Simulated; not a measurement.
**Si₁₅O (cell with a defect): density, localisation and related maps**

```
O Si
1.0
     0.00000    5.46968    5.46968
     5.46968    0.00000    5.46968
     5.46968    5.46968    0.00000
O Si
1 15
Cartesian
  4.1023 4.1023 4.1023
  6.8371 6.8371 4.1021
  6.8371 4.1021 6.8371
  9.5720 6.8371 6.8371
  4.1021 6.8371 6.8371
  6.8371 9.5720 6.8371
  6.8371 6.8371 9.5720
  9.5719 9.5719 9.5719
  2.7904 2.7904 2.7904
  5.4141 5.4141 2.7904
  5.4141 2.7904 5.4141
  8.2022 5.4719 5.4719
  2.7904 5.4141 5.4141
  5.4719 8.2022 5.4719
  5.4719 5.4719 8.2022
  8.2022 8.2022 8.2022
```

Computed with DFT PBE, scalar-relativistic, plane waves, PAW.

Core electrons are frozen (PAW), and the valence fields are smoothed inside the atomic spheres.

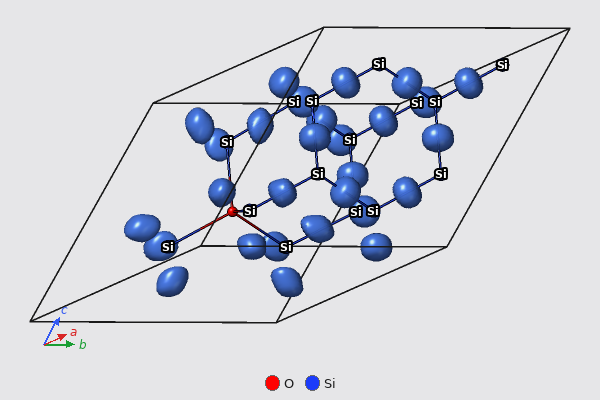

Figure 1. Isosurface of the ELF at 0.9 (blue), seen at an oblique angle. Core shells and regions of very low density are left out. Sticks mark near contacts.

**Describe the localisation domains.**

The surface consists of 28 regions between bonded Si–Si atoms (shared pairs), counted in one cell of 16 atoms. Regions shared between cells count once. Along the contacts the grid gives the following. Si–O (2.27 Å): the ELF peaks at about 0.85 in the valence shell of O, 0.6 Å from its nucleus, and drops to about 0.50 between the two atoms. Si–Si (2.37 Å): the ELF peaks at about 0.95 between the atoms (localised, covalent bonding).

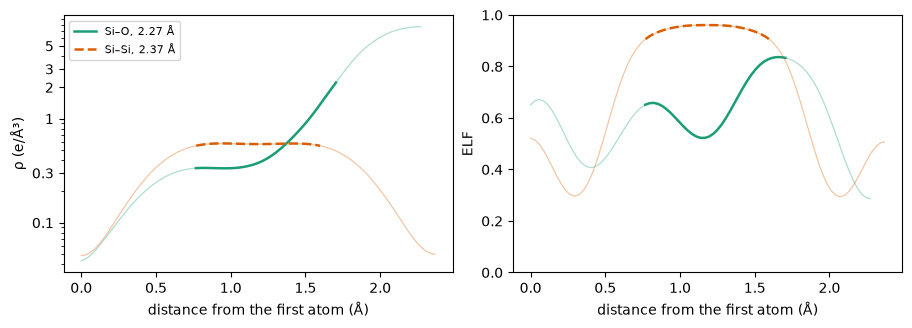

Figure 2. Valence charge density (pseudo) and electron localisation function along straight lines between neighbouring atoms. Thin, pale parts lie inside the atomic spheres.

**What can be read from the curves?**

Si–O (2.27 Å): the density is about 0.36 e/Å³ at the midpoint; the ELF peaks at about 0.85 in the valence shell of O, 0.6 Å from its nucleus, and drops to about 0.50 between the two atoms.
Si–Si (2.37 Å): the density is about 0.57 e/Å³ at the midpoint; the ELF peaks at about 0.95 between the atoms, as expected for a shared electron pair.

The PBE relaxation behind this (16 atoms in its input) needed 10 s of wall time on 2 threads of Intel Xeon at 2.7 GHz, with a peak memory of 0.63 GiB. Launch command: `dft run input.yaml --threads 2 --pin off --max-ram 5120MiB --backend cpu --events-out ev --progress --plain --runs-dir out`. The host was shared, and the program was a development build.
